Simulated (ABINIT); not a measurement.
# GaP: single-point calculation (part 2 of 2)

GaP (F-43m, 2 atoms in the cell); Kohn-Sham DFT of a periodic cell, PBEsol, PseudoDojo NC SR PBEsol v0.4.1 standard, no spin polarisation (ABINIT 10.8.3); cutoff 979.61 eV, 6×6×6 k-mesh, fermi-dirac of 0.05 eV. The structure derives from an entry of the Crystallography Open Database.

Geometry of the input (Å; fractional positions):
```
0.0000  2.7252  2.7252
2.7252  0.0000  2.7252
2.7252  2.7252  0.0000
Ga 0.0000  0.0000  0.0000
P  0.7500  0.7500  0.7500
```

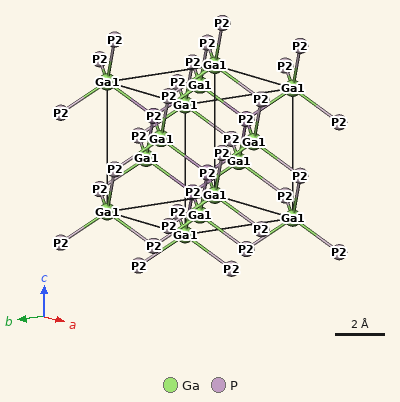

Figure 1. The input geometry (ball-and-stick view of the cell 4 times as large as that of the calculation, set on its symmetry axes, seen at an oblique angle; neighbours outside the cell are drawn fainter; atoms are numbered from 1 in the order of the input).

## The program's output, continued
```
  8.62E-16 3.24E-16 2.15E-16 3.30E-16 1.36E-16 7.15E-16 2.01E-16 3.80E-16
  7.95E-17 3.33E-16 5.06E-16 6.71E-16 2.76E-15
 reduced coordinates (array xred) for    2 atoms
       0.000000000000      0.000000000000      0.000000000000
       0.750000000000      0.750000000000      0.750000000000
 rms dE/dt=  0.0000E+00; max dE/dt=  0.0000E+00; dE/dt below (all hartree)
    1       0.000000000000      0.000000000000      0.000000000000
    2       0.000000000000      0.000000000000      0.000000000000

 cartesian coordinates (angstrom) at end:
    1      0.00000000000000     0.00000000000000     0.00000000000000
    2      4.08787499719786     4.08787499719786     4.08787499719786

 cartesian forces (hartree/bohr) at end:
    1     -0.00000000000000    -0.00000000000000    -0.00000000000000
    2     -0.00000000000000    -0.00000000000000    -0.00000000000000
 frms,max,avg= 0.0000000E+00 0.0000000E+00   0.000E+00  0.000E+00  0.000E+00 h/b

 cartesian forces (eV/Angstrom) at end:
    1     -0.00000000000000    -0.00000000000000    -0.00000000000000
    2     -0.00000000000000    -0.00000000000000    -0.00000000000000
 frms,max,avg= 0.0000000E+00 0.0000000E+00   0.000E+00  0.000E+00  0.000E+00 e/A
 length scales=  1.000000000000  1.000000000000  1.000000000000 bohr
              =  0.529177210544  0.529177210544  0.529177210544 angstroms
 Fermi (or HOMO) energy (hartree) =   0.18758   Average Vxc (hartree)=  -0.36812
 Eigenvalues (hartree) for nkpt=  16  k points:
 kpt#   1, nband= 13, wtk=  0.00463, kpt=  0.0000  0.0000  0.0000 (reduced coord)
  -0.37578   -0.37578   -0.37578   -0.37215   -0.37215   -0.30002    0.16016    0.16016
   0.16016    0.22388    0.30058    0.30058    0.30058
      occupation numbers for kpt#   1
   2.00000    2.00000    2.00000    2.00000    2.00000    2.00000    2.00000    2.00000
   2.00000    0.00000    0.00000    0.00000    0.00000
 kpt#   2, nband= 13, wtk=  0.03704, kpt=  0.1667  0.0000  0.0000 (reduced coord)
  -0.37662   -0.37550   -0.37550   -0.37216   -0.37216   -0.28688    0.07129    0.14634
   0.14634    0.24586    0.32088    0.32088    0.34176
      occupation numbers for kpt#   2
   2.00000    2.00000    2.00000    2.00000    2.00000    2.00000    2.00000    2.00000
   2.00000    0.00000    0.00000    0.00000    0.00000
 kpt#   3, nband= 13, wtk=  0.03704, kpt=  0.3333  0.0000  0.0000 (reduced coord)
  -0.37808   -0.37504   -0.37504   -0.37204   -0.37204   -0.25182   -0.03294    0.12651
   0.12651    0.22653    0.33444    0.33444    0.43484
      occupation numbers for kpt#   3
   2.00000    2.00000    2.00000    2.00000    2.00000    2.00000    2.00000    2.00000
   2.00000    0.00000    0.00000    0.00000    0.00000
 kpt#   4, nband= 13, wtk=  0.01852, kpt=  0.5000  0.0000  0.0000 (reduced coord)
  -0.37876   -0.37489   -0.37489   -0.37189   -0.37189   -0.22337   -0.08586    0.11871
   0.11871    0.21813    0.33069    0.33069    0.45744
      occupation numbers for kpt#   4
   2.00000    2.00000    2.00000    2.00000    2.00000    2.00000    2.00000    2.00000
   2.00000    0.00000    0.00000    0.00000    0.00000
 kpt#   5, nband= 13, wtk=  0.02778, kpt=  0.1667  0.1667  0.0000 (reduced coord)
  -0.37713   -0.37522   -0.37522   -0.37244   -0.37196   -0.28252    0.07631    0.12280
   0.12280    0.25914    0.29661    0.35707    0.35707
      occupation numbers for kpt#   5
   2.00000    2.00000    2.00000    2.00000    2.00000    2.00000    2.00000    2.00000
   2.00000    0.00000    0.00000    0.00000    0.00000
 kpt#   6, nband= 13, wtk=  0.11111, kpt=  0.3333  0.1667  0.0000 (reduced coord)
  -0.37823   -0.37480   -0.37468   -0.37257   -0.37179   -0.25434   -0.00435    0.09309
   0.10221    0.25992    0.31384    0.36838    0.38551
      occupation numbers for kpt#   6
   2.00000    2.00000    2.00000    2.00000    2.00000    2.00000    2.00000    2.00000
   2.00000    0.00000    0.00000    0.00000    0.00000
 kpt#   7, nband= 13, wtk=  0.11111, kpt=  0.5000  0.1667  0.0000 (reduced coord)
  -0.37887   -0.37470   -0.37447   -0.37231   -0.37181   -0.21818   -0.07391    0.06448
   0.09982    0.25747    0.32899    0.37326    0.42458
      occupation numbers for kpt#   7
   2.00000    2.00000    2.00000    2.00000    2.00000    2.00000    2.00000    2.00000
   2.00000    0.00000    0.00000    0.00000    0.00000
 kpt#   8, nband= 13, wtk=  0.11111, kpt= -0.3333  0.1667  0.0000 (reduced coord)
  -0.37860   -0.37478   -0.37464   -0.37213   -0.37204   -0.22883   -0.05578    0.05598
   0.11629    0.26648    0.33606    0.35820    0.42907
      occupation numbers for kpt#   8
   2.00000    2.00000    2.00000    2.00000    2.00000    2.00000    2.00000    2.00000
   2.00000    0.00000    0.00000    0.00000    0.00000
 kpt#   9, nband= 13, wtk=  0.05556, kpt= -0.1667  0.1667  0.0000 (reduced coord)
  -0.37760   -0.37515   -0.37505   -0.37230   -0.37202   -0.26618    0.02004    0.08217
   0.14118    0.27653    0.33053    0.33327    0.37179
      occupation numbers for kpt#   9
   2.00000    2.00000    2.00000    2.00000    2.00000    2.00000    2.00000    2.00000
   2.00000    0.00000    0.00000    0.00000    0.00000
 kpt#  10, nband= 13, wtk=  0.02778, kpt=  0.3333  0.3333  0.0000 (reduced coord)
  -0.37921   -0.37401   -0.37401   -0.37311   -0.37156   -0.23475   -0.02598    0.07751
   0.07751    0.22052    0.26301    0.45912    0.45912
      occupation numbers for kpt#  10
   2.00000    2.00000    2.00000    2.00000    2.00000    2.00000    2.00000    2.00000
   2.00000    0.00000    0.00000    0.00000    0.00000
 kpt#  11, nband= 13, wtk=  0.11111, kpt=  0.5000  0.3333  0.0000 (reduced coord)
  -0.37959   -0.37394   -0.37371   -0.37308   -0.37156   -0.20270   -0.07114    0.03675
   0.07183    0.23140    0.28668    0.45090    0.46854
      occupation numbers for kpt#  11
   2.00000    2.00000    2.00000    2.00000    2.00000    2.00000    2.00000    2.00000
   2.00000    0.00000    0.00000    0.00000    0.00000
 kpt#  12, nband= 13, wtk=  0.05556, kpt= -0.3333  0.3333  0.0000 (reduced coord)
  -0.37919   -0.37439   -0.37396   -0.37257   -0.37191   -0.19879   -0.07451    0.00929
   0.08786    0.24828    0.37679    0.42786    0.43826
      occupation numbers for kpt#  12
   2.00000    2.00000    2.00000    2.00000    2.00000    2.00000    2.00000    2.00000
   2.00000    0.00000    0.00000    0.00000    0.00000
 kpt#  13, nband= 13, wtk=  0.01389, kpt=  0.5000  0.5000  0.0000 (reduced coord)
  -0.38007   -0.37349   -0.37337   -0.37337   -0.37135   -0.18995   -0.08996    0.06054
   0.06054    0.21580    0.22313    0.54664    0.54664
      occupation numbers for kpt#  13
   2.00000    2.00000    2.00000    2.00000    2.00000    2.00000    2.00000    2.00000
   2.00000    0.00000    0.00000    0.00000    0.00000
 kpt#  14, nband= 13, wtk=  0.11111, kpt=  0.5000  0.3333  0.1667 (reduced coord)
  -0.37893   -0.37452   -0.37411   -0.37268   -0.37176   -0.22307   -0.04556    0.03945
   0.08393    0.29043    0.31551    0.34839    0.45460
      occupation numbers for kpt#  14
   2.00000    2.00000    2.00000    2.00000    2.00000    2.00000    2.00000    2.00000
   2.00000    0.00000    0.00000    0.00000    0.00000
 kpt#  15, nband= 13, wtk=  0.11111, kpt= -0.3333  0.3333  0.1667 (reduced coord)
  -0.37915   -0.37452   -0.37387   -0.37256   -0.37187   -0.19870   -0.07662    0.02264
   0.06794    0.30116    0.32365    0.39070    0.44388
      occupation numbers for kpt#  15
   2.00000    2.00000    2.00000    2.00000    2.00000    2.00000    2.00000    2.00000
   2.00000    0.00000    0.00000    0.00000    0.00000
 kpt#  16, nband= 13, wtk=  0.05556, kpt= -0.3333  0.5000  0.1667 (reduced coord)
  -0.37956   -0.37411   -0.37359   -0.37292   -0.37168   -0.18734   -0.08437    0.03439
   0.03843    0.28383    0.29128    0.43446    0.43538
      occupation numbers for kpt#  16
   2.00000    2.00000    2.00000    2.00000    2.00000    2.00000    2.00000    2.00000
   2.00000    0.00000    0.00000    0.00000    0.00000
 Fermi (or HOMO) energy (eV) =   5.10420   Average Vxc (eV)= -10.01698
 Eigenvalues (   eV  ) for nkpt=  16  k points:
 kpt#   1, nband= 13, wtk=  0.00463, kpt=  0.0000  0.0000  0.0000 (reduced coord)
 -10.22537  -10.22537  -10.22537  -10.12658  -10.12658   -8.16404    4.35827    4.35827
   4.35827    6.09215    8.17909    8.17909    8.17909
 kpt#   2, nband= 13, wtk=  0.03704, kpt=  0.1667  0.0000  0.0000 (reduced coord)
 -10.24848  -10.21789  -10.21789  -10.12702  -10.12702   -7.80638    1.93996    3.98225
   3.98225    6.69016    8.73162    8.73162    9.29964
 kpt#   3, nband= 13, wtk=  0.03704, kpt=  0.3333  0.0000  0.0000 (reduced coord)
 -10.28819  -10.20542  -10.20542  -10.12361  -10.12361   -6.85244   -0.89635    3.44253
   3.44253    6.16413    9.10054    9.10054   11.83272
 kpt#   4, nband= 13, wtk=  0.01852, kpt=  0.5000  0.0000  0.0000 (reduced coord)
 -10.30651  -10.20117  -10.20117  -10.11958  -10.11958   -6.07826   -2.33640    3.23019
   3.23019    5.93561    8.99862    8.99862   12.44759
 kpt#   5, nband= 13, wtk=  0.02778, kpt=  0.1667  0.1667  0.0000 (reduced coord)
 -10.26219  -10.21014  -10.21014  -10.13459  -10.12159   -7.68772    2.07652    3.34166
   3.34166    7.05144    8.07105    9.71642    9.71642
 kpt#   6, nband= 13, wtk=  0.11111, kpt=  0.3333  0.1667  0.0000 (reduced coord)
 -10.29227  -10.19877  -10.19551  -10.13819  -10.11696   -6.92091   -0.11848    2.53307
   2.78123    7.07283    8.54012   10.02415   10.49017
 kpt#   7, nband= 13, wtk=  0.11111, kpt=  0.5000  0.1667  0.0000 (reduced coord)
 -10.30964  -10.19609  -10.18973  -10.13115  -10.11734   -5.93685   -2.01113    1.75452
   2.71631    7.00613    8.95220   10.15704   11.55330
 kpt#   8, nband= 13, wtk=  0.11111, kpt= -0.3333  0.1667  0.0000 (reduced coord)
 -10.30228  -10.19822  -10.19440  -10.12607  -10.12375   -6.22666   -1.51791    1.52318
   3.16429    7.25139    9.14463    9.74723   11.67567
 kpt#   9, nband= 13, wtk=  0.05556, kpt= -0.1667  0.1667  0.0000 (reduced coord)
 -10.27514  -10.20844  -10.20551  -10.13086  -10.12308   -7.24312    0.54521    2.23604
   3.84169    7.52484    8.99415    9.06867   10.11689
 kpt#  10, nband= 13, wtk=  0.02778, kpt=  0.3333  0.3333  0.0000 (reduced coord)
 -10.31885  -10.17739  -10.17739  -10.15289  -10.11080   -6.38786   -0.70704    2.10929
   2.10929    6.00066    7.15676   12.49342   12.49342
 kpt#  11, nband= 13, wtk=  0.11111, kpt=  0.5000  0.3333  0.0000 (reduced coord)
 -10.32913  -10.17549  -10.16910  -10.15196  -10.11059   -5.51565   -1.93571    1.00014
   1.95462    6.29677    7.80086   12.26975   12.74973
 kpt#  12, nband= 13, wtk=  0.05556, kpt= -0.3333  0.3333  0.0000 (reduced coord)
 -10.31825  -10.18765  -10.17597  -10.13816  -10.12027   -5.40937   -2.02760    0.25288
   2.39084    6.75609   10.25307   11.64261   11.92573
 kpt#  13, nband= 13, wtk=  0.01389, kpt=  0.5000  0.5000  0.0000 (reduced coord)
 -10.34231  -10.16319  -10.15997  -10.15997  -10.10494   -5.16872   -2.44781    1.64737
   1.64737    5.87224    6.07157   14.87492   14.87492
 kpt#  14, nband= 13, wtk=  0.11111, kpt=  0.5000  0.3333  0.1667 (reduced coord)
 -10.31125  -10.19118  -10.18013  -10.14118  -10.11620   -6.06994   -1.23962    1.07340
   2.28374    7.90312    8.58555    9.48026   12.37034
 kpt#  15, nband= 13, wtk=  0.11111, kpt= -0.3333  0.3333  0.1667 (reduced coord)
 -10.31730  -10.19130  -10.17345  -10.13783  -10.11923   -5.40681   -2.08504    0.61599
   1.84884    8.19492    8.80698   10.63149   12.07854
 kpt#  16, nband= 13, wtk=  0.05556, kpt= -0.3333  0.5000  0.1667 (reduced coord)
 -10.32835  -10.18004  -10.16598  -10.14759  -10.11401   -5.09785   -2.29569    0.93568
   1.04563    7.72346    7.92623   11.82227   11.84728
 Total charge density [el/Bohr^3]
)     Maximum=    1.8987E+00  at reduced coord.    0.0750    0.9000    0.9750
)Next maximum=    1.8987E+00  at reduced coord.    0.0500    0.9000    0.9750
)     Minimum=    4.8468E-05  at reduced coord.    0.0000    0.0000    0.0000
)Next minimum=    9.2192E-04  at reduced coord.    0.7500    0.7500    0.7500
   Integrated=    1.8000E+01

--- !EnergyTerms
iteration_state     : {dtset: 1, }
comment             : Components of total free energy in Hartree
kinetic             :  6.51725184530525E+01
hartree             :  2.60940075247420E+01
xc                  : -2.27619834375542E+01
Ewald energy        : -4.82388119437275E+01
psp_core            :  2.09678042199840E+00
local_psp           : -6.86453361668003E+01
non_local_psp       : -3.70183540950954E+01
internal            : -8.33011792433846E+01
'-kT*entropy'       : -5.59886336568820E-10
total_energy        : -8.33011792439444E+01
total_energy_eV     : -2.26674056315267E+03
band_energy         : -3.97149665756034E+00
...

 Cartesian components of stress tensor (hartree/bohr^3)
  sigma(1 1)=  4.88208450E-05  sigma(3 2)=  0.00000000E+00
  sigma(2 2)=  4.88208450E-05  sigma(3 1)=  0.00000000E+00
  sigma(3 3)=  4.88208450E-05  sigma(2 1)=  0.00000000E+00

-Cartesian components of stress tensor (GPa)         [Pressure= -1.4364E+00 GPa]
- sigma(1 1)=  1.43635885E+00  sigma(3 2)=  0.00000000E+00
- sigma(2 2)=  1.43635885E+00  sigma(3 1)=  0.00000000E+00
- sigma(3 3)=  1.43635885E+00  sigma(2 1)=  0.00000000E+00

== END DATASET(S) ==============================================================
================================================================================

 -outvars: echo values of variables after computation  --------
            acell      1.0000000000E+00  1.0000000000E+00  1.0000000000E+00 Bohr
           etotal     -8.3301179244E+01
            fcart     -0.0000000000E+00 -0.0000000000E+00 -0.0000000000E+00
                      -0.0000000000E+00 -0.0000000000E+00 -0.0000000000E+00
            rprim      0.0000000000E+00  5.1499761211E+00  5.1499761211E+00
                       5.1499761211E+00  0.0000000000E+00  5.1499761211E+00
                       5.1499761211E+00  5.1499761211E+00  0.0000000000E+00
           strten      4.8820844976E-05  4.8820844976E-05  4.8820844976E-05
                       0.0000000000E+00  0.0000000000E+00  0.0000000000E+00
           xangst      0.0000000000E+00  0.0000000000E+00  0.0000000000E+00
                       4.0878749972E+00  4.0878749972E+00  4.0878749972E+00
             xred      0.0000000000E+00  0.0000000000E+00  0.0000000000E+00
                       7.5000000000E-01  7.5000000000E-01  7.5000000000E-01
 Calculation completed.
```

## Key numbers

- outcome: converged
- space group (tolerance 0.01 Å): F-43m (216)
- electrons treated: 18
- free energy: −2266.7406 eV
- Fermi energy: 5.104 eV
- gap on the k-point mesh: 1.51 eV
- pressure: −1.44 GPa
- largest force (length of the vector): under 0.001 eV/Å
- hardware: 1 thread of Intel Xeon (Granite Rapids), 64 GiB of memory available, shared host
